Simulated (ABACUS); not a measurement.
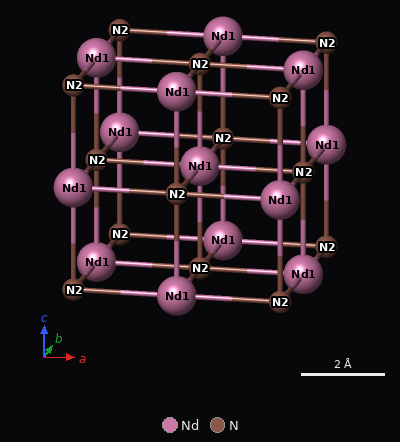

Figure 1. The structure (ball-and-stick view of the cell 4 times as large as that of the calculation, set on its symmetry axes, seen slightly off an axis; atoms are numbered from 1 in the order of the input). Near neighbours in the crystal (not all of them lie inside the picture): Nd has 6 N at 2.57 Å; N has 6 Nd at 2.57 Å.

## Electronic-structure run of NdN (part 1 of 2)

The run: band-structure run of NdN (Fm-3m, 2 atoms in the cell). Method and program: Kohn-Sham DFT of a periodic cell, PBE, PseudoDojo NC SR 0.4.1 PBE standard, lanthanides 3+ (f in core), no spin polarisation (ABACUS 3.10.1).

The structure derives from an entry of the Crystallography Open Database.

### What the program printed
```
ABACUS v3.10.1

               Atomic-orbital Based Ab-initio Computation at UStc

 ------------------------------------------------------------------------------------

 READING GENERAL INFORMATION
                           global_out_dir = OUT.NdN/
                           global_in_card = INPUT
                               pseudo_dir = ./
                              orbital_dir = ./
                                    DSIZE = 4
                                    GSIZE = 1

 READING UNITCELL INFORMATION
                                    ntype = 2
                  lattice constant (Bohr) = 9.69807
              lattice constant (Angstrom) = 5.132

 READING ATOM TYPE 1
                               atom label = Nd
                      L=0, number of zeta = 3
                      L=1, number of zeta = 2
                      L=2, number of zeta = 2
                      L=3, number of zeta = 1
             number of atom for this type = 1

 READING ATOM TYPE 2
                               atom label = N
                      L=0, number of zeta = 2
                      L=1, number of zeta = 2
                      L=2, number of zeta = 1
             number of atom for this type = 1

                        TOTAL ATOM NUMBER = 2
DIRECT COORDINATES
    atom                   x                   y                   z     mag                  vx                  vy                  vz
taud_Nd1            0.5000000000        0.5000000000        0.5000000000  0.0000        0.0000000000        0.0000000000        0.0000000000
taud_N1            0.0000000000        0.0000000000        0.0000000000  0.0000        0.0000000000        0.0000000000        0.0000000000

                          Volume (Bohr^3) = 228.032
                             Volume (A^3) = 33.7909

 Lattice vectors: (Cartesian coordinate: in unit of a_0)
                 -0.5                  +0                +0.5
                   +0                +0.5                +0.5
                 -0.5                +0.5                  +0
 Reciprocal vectors: (Cartesian coordinate: in unit of 2 pi/a_0)
                   -1                  -1                  +1
                   +1                  +1                  +1
                   -1                  +1                  -1
 The esolver type has been set to : ksdft_lcao

                PAO radial cut off (Bohr) = 10

 Read in pseudopotential file is Nd.upf
                     pseudopotential type = NC
          exchange-correlation functional = PBE
                 nonlocal core correction = 1
                        valence electrons = 11
                                     lmax = 3
                           number of zeta = 4
                     number of projectors = 7
                           L of projector = 0
                           L of projector = 0
                           L of projector = 1
                           L of projector = 1
                           L of projector = 2
                           L of projector = 2
                           L of projector = 3
                PAO radial cut off (Bohr) = 10

 Read in pseudopotential file is N.upf
                     pseudopotential type = NC
          exchange-correlation functional = PBE
                 nonlocal core correction = 1
                        valence electrons = 5
                                     lmax = 1
                           number of zeta = 2
                     number of projectors = 4
                           L of projector = 0
                           L of projector = 0
                           L of projector = 1
                           L of projector = 1
     initial pseudo atomic orbital number = 14

 SETUP THE ELECTRONS NUMBER
            electron number of element Nd = 11
      total electron number of element Nd = 11
             electron number of element N = 5
       total electron number of element N = 5
            AUTOSET number of electrons:  = 16
                           occupied bands = 8
                                   NLOCAL = 39
                                   NBANDS = 18
                                   NBANDS = 18
                                   NLOCAL = 39

%%%%%%%%%%%%%%%%%%%%%%%%%%%%%%%%%%%%%%%%%%%%%%%%%%%%%%%%%%%%%%%%%%%%%%%%%%%%%%%%%%%%%%%%%%%%%%%%%%%%%%%%%%
 Warning: the number of valence electrons in pseudopotential > 6 for Nd: [Xe] 4f4 6s2
 Pseudopotentials with additional electrons can yield (more) accurate outcomes, but may be less efficient.
 If you're confident that your chosen pseudopotential is appropriate, you can safely ignore this warning.
%%%%%%%%%%%%%%%%%%%%%%%%%%%%%%%%%%%%%%%%%%%%%%%%%%%%%%%%%%%%%%%%%%%%%%%%%%%%%%%%%%%%%%%%%%%%%%%%%%%%%%%%%%

 SETUP THE PLANE WAVE BASIS
 energy cutoff for charge/potential (unit:Ry) = 400
            fft grid for charge/potential = [ 45, 45, 45 ]
                        fft grid division = [ 3, 3, 3 ]
        big fft grid for charge/potential = [ 15, 15, 15 ]
                                     nbxx = 900
                                     nrxx = 24300

 SETUP PLANE WAVES FOR CHARGE/POTENTIAL
                    number of plane waves = 30827
                         number of sticks = 1285

 PARALLEL PW FOR CHARGE/POTENTIAL
     PROC   COLUMNS(POT)             PW
        1            321           7706
        2            322           7710
        3            321           7706
        4            321           7705
 --------------- sum -------------------
        4           1285          30827
                            number of |g| = 320
                                  max |g| = 952
                                  min |g| = 3

----------- Double Check Mixing Parameters Begin ------------
mixing_type: broyden
mixing_beta: 0.7
mixing_gg0: 1
mixing_gg0_min: 0.1
mixing_ndim: 8
----------- Double Check Mixing Parameters End ------------

 LATTICE VECTORS: (CARTESIAN COORDINATE: IN UNIT OF A0)
                 -0.5                  +0                +0.5
                   +0                +0.5                +0.5
                 -0.5                +0.5                  +0
                       right hand lattice = 1
                                   NORM_A = 0.707107
                                   NORM_B = 0.707107
                                   NORM_C = 0.707107
                           ALPHA (DEGREE) = 60
                           BETA  (DEGREE) = 60
                           GAMMA (DEGREE) = 60

 The lattice vectors have been changed (STRU_SIMPLE.cif)

(for optimal symmetric configuration:)
                             BRAVAIS TYPE = 3
                     BRAVAIS LATTICE NAME = 03. Cubic F (face-centered)
                                    ibrav = 3
                                    IBRAV = 3
                                  BRAVAIS = FACE CENTERED CUBIC
                       LATTICE CONSTANT A = 1
Original cell was already a primitive cell.
                        ROTATION MATRICES = 48
              PURE POINT GROUP OPERATIONS = 48
                   SPACE GROUP OPERATIONS = 48
                              POINT GROUP = O_h
               POINT GROUP IN SPACE GROUP = O_h

 SETUP K-POINTS
                                    nspin = 1
                   Input type of k points = Monkhorst-Pack(Gamma)
                                   nkstot = 512
                       right hand lattice = 1
(for reciprocal lattice: )
                             BRAVAIS TYPE = 2
                     BRAVAIS LATTICE NAME = 02. Cubic I (body-centered)
                                    ibrav = 2
                       right hand lattice = 1
(for k-lattice: )
                             BRAVAIS TYPE = 2
                     BRAVAIS LATTICE NAME = 02. Cubic I (body-centered)
                                    ibrav = 2
                       right hand lattice = 1
                        ROTATION MATRICES = 48
                               nkstot_ibz = 29
K-POINTS REDUCTION ACCORDING TO SYMMETRY
     IBZ    DIRECT_X    DIRECT_Y    DIRECT_Z  WEIGHT  ibz2bz
       1  0.00000000  0.00000000  0.00000000  0.0020       0
       2  0.12500000  0.12500000  0.12500000  0.0156       1
       3  0.25000000  0.25000000  0.25000000  0.0156       2
       4  0.37500000  0.37500000  0.37500000  0.0156       3
       5  0.50000000  0.50000000  0.50000000  0.0078       4
       6  0.12500000  0.12500000  0.00000000  0.0117       9
       7  0.25000000  0.25000000  0.12500000  0.0469      10
       8  0.37500000  0.37500000  0.25000000  0.0469      11
       9  0.50000000  0.50000000  0.37500000  0.0469      12
      10  0.50000000  0.37500000  0.37500000  0.0469      13
      11  0.37500000  0.25000000  0.25000000  0.0469      14
      12  0.12500000  0.12500000  0.25000000  0.0234      15
      13  0.25000000  0.25000000  0.00000000  0.0117      18
      14  0.37500000  0.37500000  0.12500000  0.0469      19
      15  0.50000000  0.50000000  0.25000000  0.0469      20
      16 -0.37500000  0.37500000  0.37500000  0.0469      21
      17  0.50000000  0.25000000  0.25000000  0.0234      22
      18  0.37500000  0.37500000  0.00000000  0.0117      27
      19  0.50000000  0.50000000  0.12500000  0.0469      28
      20 -0.25000000  0.37500000  0.37500000  0.0234      29
      21  0.50000000  0.50000000  0.00000000  0.0059      36
      22  0.37500000  0.25000000  0.12500000  0.0469      83
      23  0.50000000  0.37500000  0.25000000  0.0938      84
      24  0.50000000  0.37500000 -0.37500000  0.0469      85
      25  0.50000000  0.37500000  0.12500000  0.0469      92
      26  0.50000000  0.37500000 -0.25000000  0.0938      93
      27 -0.37500000  0.37500000  0.25000000  0.0469      94
      28 -0.12500000  0.50000000  0.37500000  0.0234     101
      29  0.50000000  0.25000000 -0.25000000  0.0117     166

                               nkstot now = 29
[... K-POINTS DIRECT COORDINATES: 29 rows ...]

           k-point number in this process = 29
       minimum distributed K point number = 29
[... stars of the k points ...]

[... K-POINTS CARTESIAN COORDINATES: 29 rows ...]

[... K-POINTS DIRECT COORDINATES: 29 rows ...]

 SETUP PLANE WAVES FOR WAVE FUNCTIONS
     energy cutoff for wavefunc (unit:Ry) = 100
              fft grid for wave functions = [ 45, 45, 45 ]
                    number of plane waves = 4957
                         number of sticks = 379

 PARALLEL PW FOR WAVE FUNCTIONS
     PROC   COLUMNS(POT)             PW
        1             95           1240
        2             94           1238
        3             95           1240
        4             95           1239
 --------------- sum -------------------
        4            379           4957

 SET NONLOCAL PSEUDOPOTENTIAL PROJECTORS
 SET NONLOCAL PSEUDOPOTENTIAL PROJECTORS
 max number of nonlocal projetors among all species is 7

 -------------------------------------------
 SELF-CONSISTENT
 -------------------------------------------

 SETUP SEARCHING RADIUS FOR PROGRAM TO SEARCH ADJACENT ATOMS
                  longest orb rcut (Bohr) = 8
   longest nonlocal projector rcut (Bohr) = 2.54
                     search radius (Bohr) = 21.1
              searching radius is (Bohr)) = 21.1
         searching radius unit is (Bohr)) = 9.7
                         PeriodicBoundary = 1
                        Radius(unit:lat0) = 2.17
                                   glayer = [ 5, 5, 5 ]
                             glayer_minus = [ 4, 4, 4 ]

Find the coordinate range of the input atom(unit:lat0).
                                  min_tau = [ -4.5, -4, -4 ]
                                  max_tau = [ 4, 4.5, 4.5 ]
                                BoxNumber = [ 9, 9, 9 ]

 SETUP EXTENDED REAL SPACE GRID FOR GRID INTEGRATION
                          real space grid = [ 45, 45, 45 ]
                 big cell numbers in grid = [ 15, 15, 15 ]
             meshcell numbers in big cell = [ 3, 3, 3 ]
                        extended fft grid = [ 22, 22, 22 ]
                dimension of extened grid = [ 60, 60, 60 ]
                            UnitCellTotal = 125
              Atom number in sub-FFT-grid = 2
    Local orbitals number in sub-FFT-grid = 39
                                ParaV.nnr = 35548
                                 init_chg = atomic

 LCAO ALGORITHM --------------- ION=   1  ELEC=   1--------------------------------

 Density error is 0.169889512195
----------------------------------------------------------
     Energy           Rydberg                 eV
----------------------------------------------------------
 E_KohnSham     -96.9923510388       -1319.6486365444
 E_Harris       -95.5053481738       -1299.4169246375
 E_Fermi        0.8146052627         11.0832731936
----------------------------------------------------------

 LCAO ALGORITHM --------------- ION=   1  ELEC=   2--------------------------------

 Density error is 0.228552883339
----------------------------------------------------------
     Energy           Rydberg                 eV
----------------------------------------------------------
 E_KohnSham     -97.1192252524       -1321.3748487784
 E_Harris       -100.4886543942      -1367.2182841135
 E_Fermi        1.0392784954         14.1401093461
----------------------------------------------------------

 LCAO ALGORITHM --------------- ION=   1  ELEC=   3--------------------------------

 Density error is 0.0272658523708
----------------------------------------------------------
     Energy           Rydberg                 eV
----------------------------------------------------------
 E_KohnSham     -97.3834482070       -1324.9697865037
 E_Harris       -97.4727066878       -1326.1842104374
 E_Fermi        0.8909513865         12.1220154979
----------------------------------------------------------

 LCAO ALGORITHM --------------- ION=   1  ELEC=   4--------------------------------

 Density error is 0.018361907535
----------------------------------------------------------
     Energy           Rydberg                 eV
----------------------------------------------------------
 E_KohnSham     -97.3805125330       -1324.9298446096
 E_Harris       -97.5934612651       -1327.8271607477
 E_Fermi        0.9010376153         12.2592456799
```

The command was `OMP_NUM_THREADS=1 mpirun -np 4 abacus > log`.
